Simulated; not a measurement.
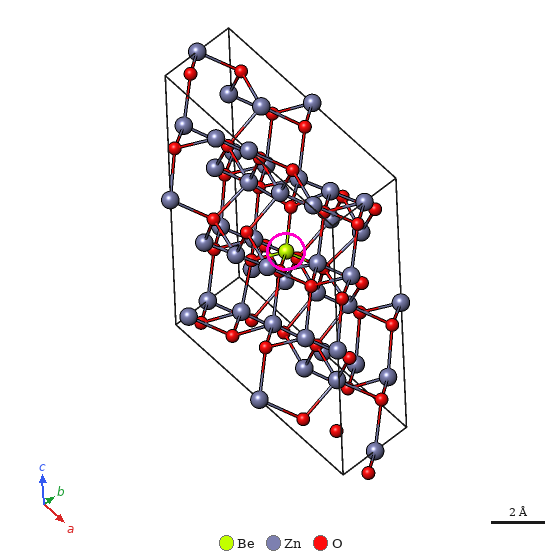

The figure gives a ball-and-stick picture of the atoms, viewed slightly off an axis. Lines trace the edges of the supercell. The host is ZnO, in a cell of 64 sites, and the cell is neutral. A ring marks the defect's site.

### What kind of defect was put in?

Beryllium on a zinc site (a substitutional impurity). It is bonded to four O in a tetrahedral arrangement at about 1.7 Å.

The atoms were relaxed in the host's cell with DFT PBE, scalar-relativistic, plane waves, PAW.

The PBE relaxation behind this (64 atoms in its input) took 4.3 min of wall time on 8 threads of Arm Neoverse V2, with a peak memory of 5.1 GiB. The machine was shared, so the time is rough. The program was a development build.
